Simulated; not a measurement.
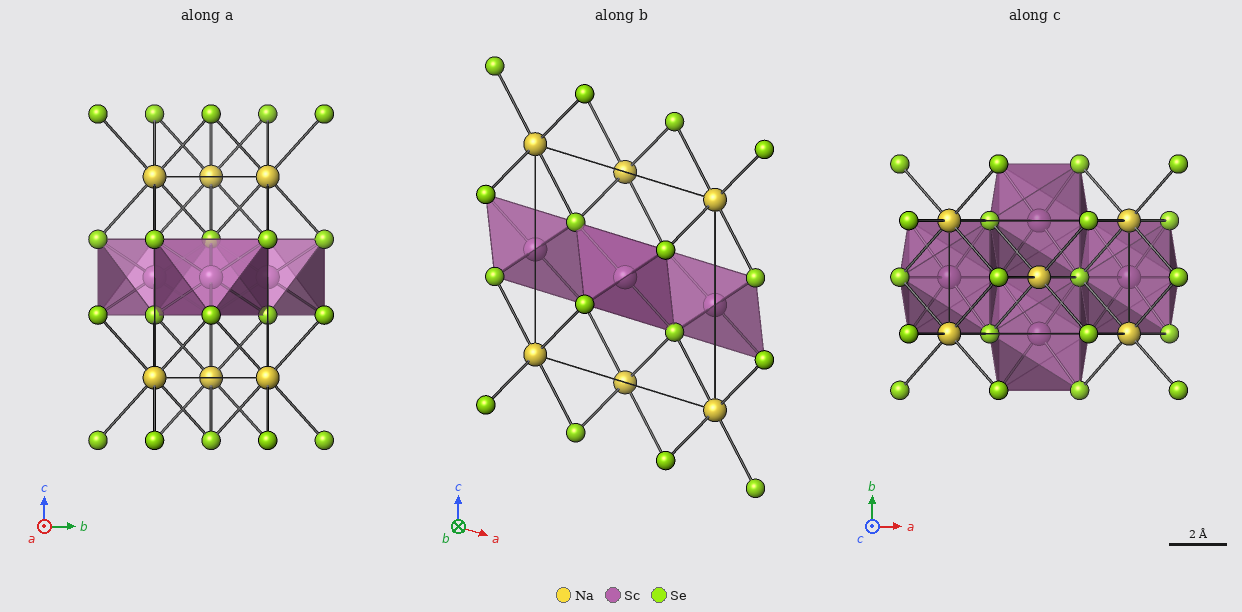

Crystal structure, polyhedral style, seen along the a axis, along the b axis and along the c axis. One conventional unit cell is outlined, and atoms on its boundary appear in each equivalent place. Some neighbours outside the box are added.

Pairs joined by sticks: Na–Se up to 3.72 Å, Sc–Se up to 3.29 Å (cut-off distances).

The composition is NaScSe2.

### What is Se bonded to?

Each Se has three Na and three Sc in a distorted octahedral arrangement (about 3.1 to 3.2 Å to Na, 2.6 Å to Sc).

### Give the coordination environment of Na.

Six Se in a distorted octahedral arrangement at about 3.1 to 3.2 Å.

### Is the bonded network molecular, chain-like, layered or three-dimensional?

With all bonds counted the structure is a three-dimensional framework. Leaving out the bonds to Na, what remains is ScSe2 layers parallel to (001).

### What shapes are drawn, and how do they link up?

The polyhedra are ScSe6 octahedra; they share edges.

Its origin is a structure as deposited in the Crystallography Open Database. The cell was then strained or its atoms displaced on purpose. It was run through an electronic-structure code as a DFT input.

At this level of theory the cell isn't at rest (force components up to 1.4 eV/Å), so its distances can differ from those at equilibrium, the more so the softer the solid.

Timing: the PBEsol single point behind this (4 atoms in its input) took 1.8 min on one thread (processor not recorded). Command: `dft run input.yaml --threads 1 --pin off --max-ram 1331MiB --backend cpu --events-out ev --progress --plain --runs-dir out`. The program was a development build.
